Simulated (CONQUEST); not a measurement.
# Cu: 7 runs along one coordinate

System: Cu (2 atoms in the cell).
Method: Kohn-Sham DFT of a periodic cell, PBE, PseudoDojo NC PBE, no spin polarisation (CONQUEST 1.3).

The 7 runs differ only in the geometry, by an even scaling of the cell at fixed fractional positions. The structure derives from a Materials Project entry.

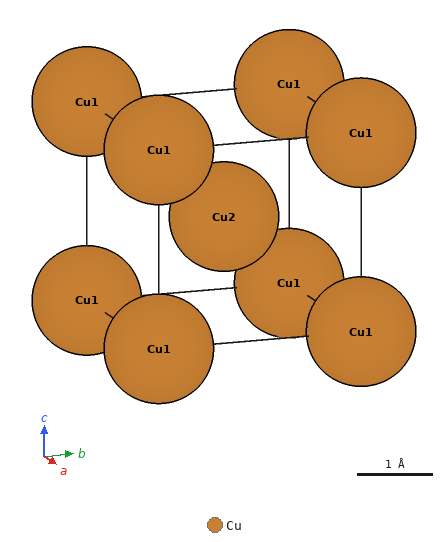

Figure 1. The structure of run 4 (spheres-only view of the cell of the calculation, set on other vectors, seen slightly off an axis; atoms are numbered from 1 in the order of the input).

### Input of run 4
```
IO.Title Cu
IO.Coordinates coords.dat
IO.FractionalAtomicCoords T
IO.Iprint 2
IO.Iprint_init 1
General.NumberOfSpecies 1
General.PseudopotentialType hamann
AtomMove.TypeOfRun static
AtomMove.FullStress T
Grid.PointsAlongX 32
Grid.PointsAlongY 32
Grid.PointsAlongZ 32
DM.SolutionMethod diagon
Diag.MPMesh T
Diag.GammaCentred T
Diag.MPMeshX 7
Diag.MPMeshY 7
Diag.MPMeshZ 7
Diag.kT 0.00183747
minE.SCTolerance 1e-6
SC.MaxIters 100
IO.AtomChargeOutput T
%block ChemicalSpeciesLabel
1 63.550 Cu
%endblock
```

Command:
```bash
Conquest
```

Lattice vectors (Å) and fractional positions of run 4:
```
   2.752163    0.000000    0.000000
   0.000000    2.885587    0.000000
   0.000000    0.000000    2.885587
Cu  0.000000  0.000000  0.000000
Cu  0.500000  0.500000  0.500000
```

Run 5 has the same physical settings and fractional positions; its lattice vectors (Å) are:
```
   2.770390    0.000000    0.000000
   0.000000    2.904697    0.000000
   0.000000    0.000000    2.904697
```

### Results, with one run withheld

```tsv
run	volume per atom (Å³)	free energy per atom, from the lowest run given (meV)	pressure (GPa)
1	10.771	71.56	19.68
2	11.000	46.75	15.18
3	11.229	27.74	10.94
4	11.458	14.01	7.74
5	11.687	?	?
6	11.916	1.06	1.79
7	12.146	0.00	−0.39
```

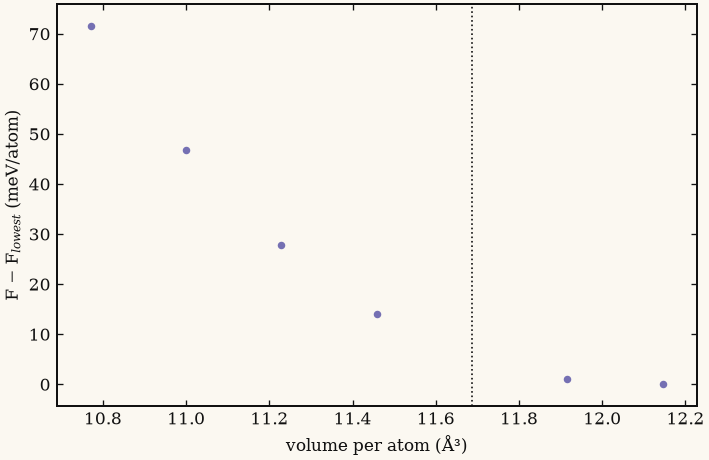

Figure 2. Free energy per atom of the runs given; the dotted line marks run 5.

Estimate the energy of run 5 from the others.

A cubic polynomial in V^(−2/3) (the Birch–Murnaghan form), fitted to the 6 runs given, misses them by at most 0.18 meV per atom. With x = V^(−2/3) − 0.19739 Å⁻², it reads F = 16.995 + 4619.9 x + 3.2149e+05 x² + 1.1303e+06 x³ (meV per atom). At run 5 it gives 5.43 meV per atom, and the run itself gives 4.96. The slope of the fit gives a pressure −dF/dV of 4.59 GPa there, and the run prints 4.99 GPa. The two needn't agree exactly: the fit is approximate, and the printed stress carries an error of its own. The fit has its minimum at 12.083 Å³ per atom, where V d²F/dV² gives 126 GPa. Cell shape and fractional positions are held, so this is the stiffness under even scaling; the relaxed bulk modulus wasn't computed.

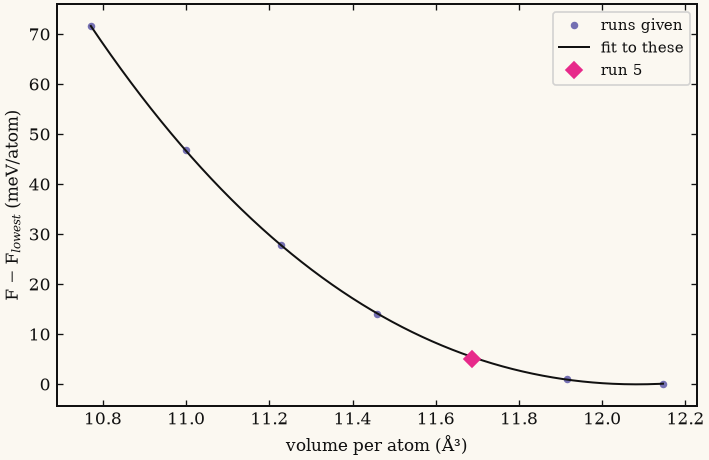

Figure 3. The fit and the withheld run.

### Some lines of the output (run 5)
```
[...]
          DFT Total Energy                 :      -379.171286244042619 Ha
          Free Energy (E-TS)               :      -379.195976148101010 Ha
          DFT Total Energy                 :      -379.195358933682201 Ha
          Free Energy (E-TS)               :      -379.195893898673432 Ha
          DFT Total Energy                 :      -379.195425246688728 Ha
          Free Energy (E-TS)               :      -379.195877469986272 Ha
          DFT Total Energy                 :      -379.195450410675676 Ha
          Free Energy (E-TS)               :      -379.195877705894247 Ha
          DFT Total Energy                 :      -379.195450761501093 Ha
          Free Energy (E-TS)               :      -379.195877743585186 Ha
          DFT Total Energy                 :      -379.195450744060338 Ha
      | Free Energy as E-TS      =      -379.195877743585186 Ha
      |* DFT total energy        =      -379.195450744060338 Ha
    force: Average pressure:      4.98722990 GPa
```

Notes: With a small basis of atomic orbitals these values can differ much from converged plane-wave results.

Run times: 7 timed runs behind this (PBE equation of state) needed 40 to 45 s of wall time each (median 43 s), on one thread of Intel Xeon Platinum 8488C (Sapphire Rapids). The hosts were shared with other jobs, which can slow a run.
